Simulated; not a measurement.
## Run report: RbPbCl₃, single-point calculation

RbPbCl₃ (Pm-3m, 5 atoms in the cell), computed with DFT PBE+D3(BJ), scalar-relativistic, plane waves, PAW, no spin polarisation.

The structure derives from a Materials Project entry. It belongs to a series of runs on one base structure; here: input drawn at random.

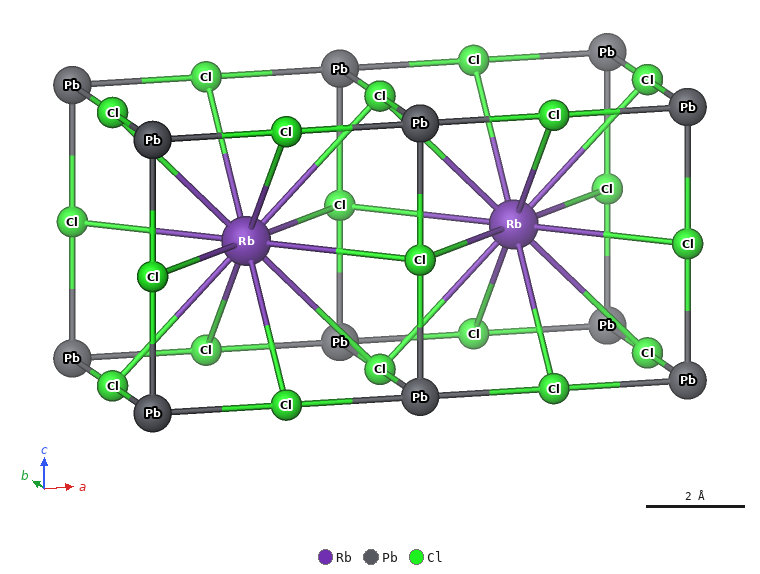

Fig. 1: The structure as given in the input (ball-and-stick view of the cell of the calculation, repeated 2 × 1 × 1, seen slightly off an axis).

**The input**
```yaml
crystal:
  lattice:
    - [5.723076, 0.0, 0.0]
    - [0.0, 5.723076, 0.0]
    - [0.0, 0.0, 5.723076]
  atoms:
    - { symbol: Rb, position: [0.5, 0.5, 0.5] }
    - { symbol: Pb, position: [0.0, 0.0, 0.0] }
    - { symbol: Cl, position: [0.5, 0.0, 0.0] }
    - { symbol: Cl, position: [0.0, 0.5, 0.0] }
    - { symbol: Cl, position: [0.0, 0.0, 0.5] }
basis:
  ecutwfc: 260
kpoints:
  mp_grid: { grid: [4, 4, 4] }
hamiltonian:
  xc: pbe
  dispersion: d3bj
scf:
  occupations: { method: gaussian, width: 0.1 }
  max_iter: 40
output:
  forces: true
  stress: true
  eigenvalues: true
```

Run on 1 thread of an Arm (aarch64) CPU, shared host.

Launched with:
```bash
dft run input.yaml --threads 1 --pin off --max-ram 1331MiB --backend cpu --events-out ev --progress --plain --runs-dir out
```

**The program's output**
```
Warning: basis.ecutwfc = 260 eV is below the records' recommended 420 eV, and the density's cutoff is lower with it unless basis.ecutrho_ratio is high enough to keep the records' density cutoff: compare with a run at a higher cutoff
Engine: dft, aarch64-unknown-linux-gnu
Pseudopotentials: kind: paw
Pseudopotential: Rb, paw, valence charge 9, recommended cutoff 420 eV (normal), Rb.paw
Pseudopotential: Pb, paw, valence charge 14, recommended cutoff 420 eV (normal), Pb.paw
Pseudopotential: Cl, paw, valence charge 7, recommended cutoff 420 eV (normal), Cl.paw
Functional definition: PBE
  parameter kappa = 0.804
  parameter beta = 0.06672455060314922
  exchange = pbe_x(kappa = kappa, mu = beta*pi^2/3)
  correlation = pbe_c(beta = beta)
Crystal: 5 atoms, lattice volume = 187.451 Å³
Basis set: ecut = 260 eV, 1791 PW (Γ), exchange–correlation on 64×64×64 points (8 copies of the dense FFT grid, shifted against one another)
Bands: 27, of which v1, the nominal top of the filled ones, is band 22 counted from 1 (21 counted from 0)
Symmetry: 48 space group operations
Space group: Pm-3m (ITA 221), of the structure as read, at distance tolerance 5.7e-5 Å
k-points: 10 of 64
Non-local potential: Rb, projectors of the file, l = 0: 3, l = 1: 2, l = 2: 2
Non-local potential: Pb, projectors of the file, l = 0: 2, l = 1: 2, l = 2: 2, l = 3: 2
Non-local potential: Cl, projectors of the file, l = 0: 2, l = 1: 2, l = 2: 2
PAW form: soft (Blöchl's): semilocal exchange-correlation on the pseudo side does not see the compensation charge
PAW one-centre angular grid: Rb, 110 points (default); XC on 64 Gauss nodes
PAW one-centre angular grid: Pb, 590 points (default); XC on 64 Gauss nodes
PAW one-centre angular grid: Cl, 110 points (default); XC on 64 Gauss nodes
Initial density: superposition of atomic densities (neutral atoms: chi_scale 0, normalization atom), corrected by the library's trained network
Initial wavefunctions: pseudopotential atomic-orbital guess
Functional: x = pbe(κ = 0.804, μ = 0.2195149727645171), c = pbe(β = 0.06672455060314922)
SCF iter   1: F=—  HF=-18420.035251 eV  |F-HF|=—  |Δ(HF+E_count)|=         —  Δρ=5.10e-3  dr2=1.81e-2  ethr=1.77e-3  ⟨swp⟩=6.9  Hψ=1318  notcnv=0
preconditioner: auto → Resta (q_TF=auto, 2.143 Å⁻¹)  ε∞=2.7  [insulator: Δε(μ)=2.249 eV  Ē_g=13.453 eV  σ=0.100 eV  W_gap=1.00  n_scr=26 (ndim 8)  ℏωp=17.6 eV  f_vac=0.141  D(μ)=0.00/eV (n_scr^D=0)  ε∞_Penn≈2.7]
SCF iter   2: F=—  HF=-18420.030715 eV  |F-HF|=—  |Δ(HF+E_count)|=   4.54e-3  Δρ=2.30e-3  dr2=2.80e-3  ethr=4.11e-5  ⟨swp⟩=2.0  Hψ=543  notcnv=0
SCF iter   3: F=—  HF=-18420.031500 eV  |F-HF|=—  |Δ(HF+E_count)|=   7.85e-4  Δρ=3.71e-4  dr2=9.20e-5  ethr=6.36e-6  ⟨swp⟩=2.0  Hψ=455  notcnv=0
SCF iter   4: F=—  HF=-18420.031624 eV  |F-HF|=—  |Δ(HF+E_count)|=   1.24e-4  Δρ=4.63e-5  dr2=3.87e-6  ethr=2.09e-7  ⟨swp⟩=2.0  Hψ=470  notcnv=0
SCF iter   5: F=—  HF=-18420.031624 eV  |F-HF|=—  |Δ(HF+E_count)|=   2.23e-7  Δρ=1.18e-5  dr2=4.17e-7  ethr=8.80e-9  ⟨swp⟩=2.0  Hψ=470  notcnv=0
SCF iter   6: F=-18420.031624 eV  HF=-18420.031624 eV  |F-HF|=3.31e-8  |Δ(HF+E_count)|=   2.84e-7  Δρ=5.26e-6  dr2=6.27e-8  ethr=2.27e-10  ⟨swp⟩=9.2  Hψ=1290  notcnv=0
SCF 1 converged in 6 iterations: F = -18420.031624 eV  dr2 = 6.27e-8
  greatest PAW one-centre occupation: 0.992 electrons in one spin orbital (limit 2), on the Pb atom at site 1 (counted from 0), in its partial waves of l = 2
```

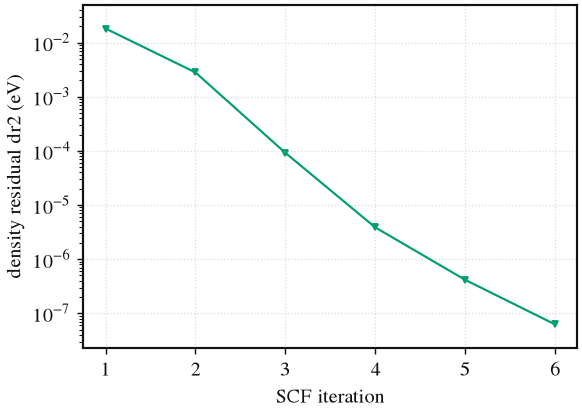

Fig. 2: Convergence of the self-consistent field: density residual dr2 against the SCF iteration. The residual falls at every step.

```
SCF converged after 6 iterations
Free energy (F): -18420.031624 eV
Harris-Foulkes:  -18420.031624 eV  (|F-HF|=3.31e-8)
Internal energy: -18420.031624 eV  (E = F + TS)
E sigma→0 (E₀):  -18420.031624 eV
Fermi energy:    3.804728 eV
--- Per-component energies (eV) ---
  E_band       = -309.816380
  E_kinetic    = 964.597109
  E_local      = -3085.150849  (includes V_loc(G=0)·N_el)
  E_nonlocal   = 603.649719
  E_hartree    = 1098.660052
  E_xc         = -674.451456
  E_vxc        = -637.086809  (∫ρ·V_xc dr)
  E_paw        = -14995.343312  (= ΣΔE_a)
  E_vpaw       = -353.146536  (= ΣTr[D̂ρ^β])
  E_aug_tail   = 0.001578  (compensation charges beyond the density's cutoff)
  E_ewald      = -2331.092073
  E_disp       = -0.902392  (pairwise vdW)
  E_smearing   = -0.000000  (= −TS)
  E_closure    = 0.000000  (closes the sum)
  Σ components = -18420.031624   (vs F -18420.031624, Δ=0.00e0)
--- Forces (eV/Å), atoms counted from 1 ---
  atom   1  Rb     0.00000000     0.00000000    -0.00000000
  atom   2  Pb    -0.00000000     0.00000000    -0.00000000
  atom   3  Cl     0.00000000    -0.00000000    -0.00000000
  atom   4  Cl     0.00000000    -0.00000000     0.00000000
  atom   5  Cl     0.00000000     0.00000000    -0.00000000
  max |Σ_I F_I| component: 5.32e-30 eV/Å
--- Stress (GPa, compression-positive) ---
       -0.879581       0.000000       0.000000
        0.000000      -0.879581       0.000000
        0.000000       0.000000      -0.879581
  P = ⅓ Tr σ = -0.8796 GPa (-8.796 kbar)
--- Band table (eV; the first three rows and the last of 10) ---
  k-point 0: bands = ["-24.0179", "-13.9697", "-13.9697", "-13.8114", "-13.8114", "-13.8114", "-11.9023", "-11.2130", "-11.2130", "-8.0641", "-8.0641", "-8.0641", "-3.7998", "-1.4020", "-1.4020", "-1.4020", "0.5403", "0.5403", "0.5403", "0.5744", "0.5744", "0.5744", "5.8583", "7.8771", "7.8771", "8.7100", "8.7100"]
  k-point 1: bands = ["-24.0179", "-13.9720", "-13.9363", "-13.8136", "-13.8136", "-13.8124", "-11.8364", "-11.3368", "-11.2124", "-8.0630", "-8.0630", "-8.0621", "-4.2733", "-1.3539", "-1.3539", "-0.4912", "0.4814", "0.4814", "0.4963", "0.5523", "0.5523", "0.6436", "6.3185", "7.3841", "8.1469", "8.2541", "8.3232"]
  k-point 2: bands = ["-24.0178", "-13.9726", "-13.8969", "-13.8141", "-13.8141", "-13.8131", "-11.6921", "-11.5402", "-11.2116", "-8.0617", "-8.0617", "-8.0602", "-4.5895", "-1.3009", "-1.3009", "-0.0048", "0.4099", "0.4099", "0.4539", "0.5387", "0.5387", "1.2249", "5.8468", "7.3100", "8.0067", "8.1565", "8.1565"]
  k-point 9: bands = ["-24.0170", "-13.8444", "-13.8444", "-13.8080", "-13.8080", "-13.8080", "-11.5361", "-11.5361", "-11.5361", "-8.0742", "-8.0742", "-8.0742", "-5.8254", "-0.1019", "-0.1019", "-0.1019", "0.3484", "0.3484", "0.9194", "0.9194", "0.9194", "2.6797", "4.9346", "4.9346", "4.9346", "7.3635", "9.0514"]
```

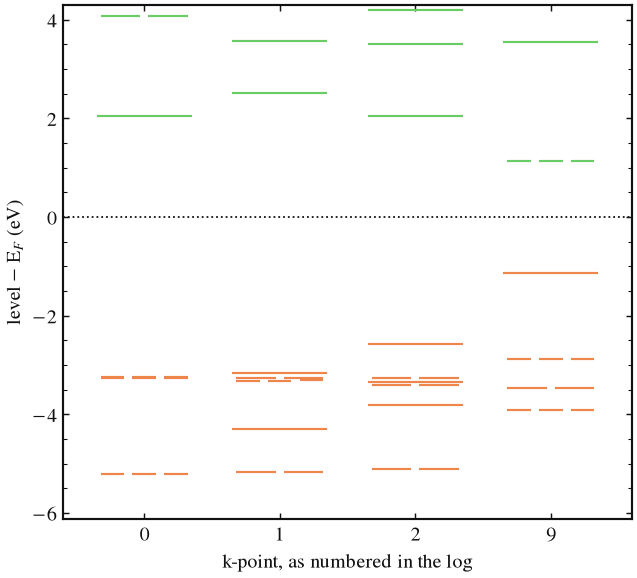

Fig. 3: Kohn–Sham levels near the Fermi level (dotted) at the few k-points that the log prints; levels within 0.02 eV of each other stand side by side. Among these points the highest filled and lowest empty levels are 2.25 eV apart, which is the gap on the mesh.

**Key numbers**

| quantity | value |
| --- | --- |
| outcome | converged |
| space group (tolerance 0.01 Å) | Pm-3m (221) |
| electrons treated | 44 |
| free energy | −18420.0316 eV |
| Fermi energy | 3.805 eV |
| gap on the k-point mesh | 2.25 eV |
| pressure | −0.88 GPa |
| largest force (length of the vector) | under 0.001 eV/Å |
| wall time | 1.6 s |
| peak memory | 0.32 GiB |

**Remarks**

Warnings of the run: the cutoff is below the recommended one. Spin–orbit coupling is left out, which matters for Pb.
